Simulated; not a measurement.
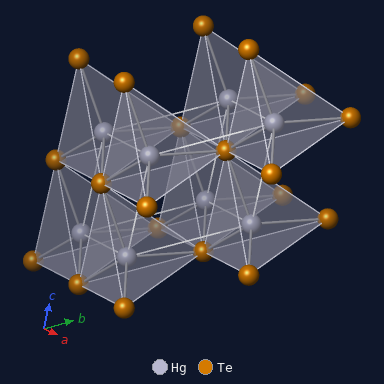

System: HgTe, space group F-43m (No. 216). The picture shows the cell.

Starting cell:
```xyz
2
Lattice="0.0000 3.3248 3.3248 3.3248 0.0000 3.3248 3.3248 3.3248 0.0000" Properties=species:S:1:pos:R:3 pbc="T T T"
Hg    0.0000    0.0000    0.0000
Te    4.9872    4.9872    4.9872
```

How it was computed, with an electronic-structure code: deformation of a crystal at fixed volume, lengths along the axis scaled against those across it, fractional coordinates fixed, by plane-wave density functional theory with PAW datasets, free energies less that of the undisturbed cell; scalar-relativistic. Level: PBE, no spin polarisation.

wave cutoff 420 eV; k mesh 18×18×18; occupations Gaussian; smearing width 0.15 eV; k shift (0, 0, 0) (mesh steps); start relaxed; path tetragonal; axis direction (0, 0, 1) (Cartesian unit vector).

What does the calculation give for the energy change against relative axial ratio? The relative axial ratio takes the values 0.707, 0.780, 0.850, 1.000, 1.200, 1.300, 1.414.

The energy change is 95 meV/atom at relative axial ratio 0.707 and 186 meV/atom at 1.414; the lowest computed point is at relative axial ratio 1.000 (0 meV/atom), and no other minimum shows.

```tsv
axial ratio relative to the start	energy change (meV/atom)
0.707	95
0.780	54
0.850	25
1.000	0
1.200	46
1.300	102
1.414	186
```

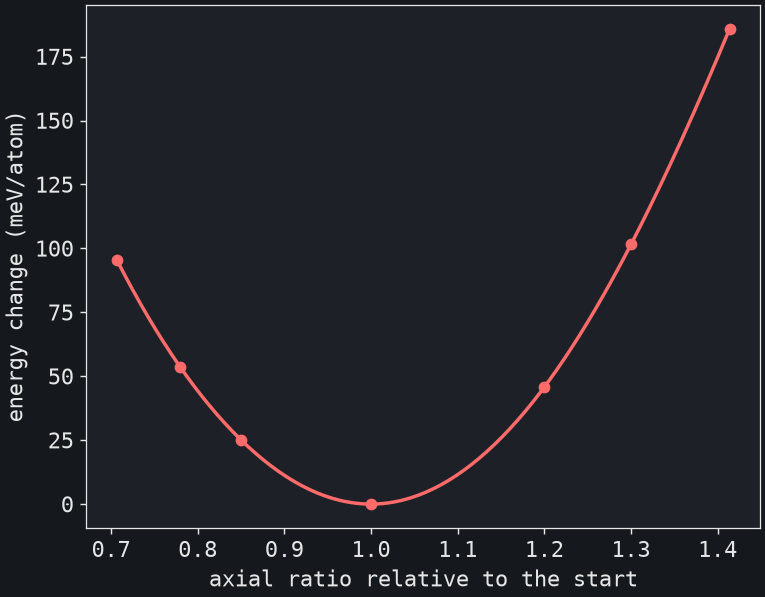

Timing: 7 of the runs behind this (PBE single point; inputs of 2 atoms) took 30 to 57 s of wall time each (median 49 s), on one thread of Arm Neoverse V2. Launch command: `dft run input.yaml --threads 1 --pin off --max-ram 2560MiB --backend cpu --events-out ev --progress --plain --runs-dir out`. The hosts were shared with other jobs. The program was a development build.
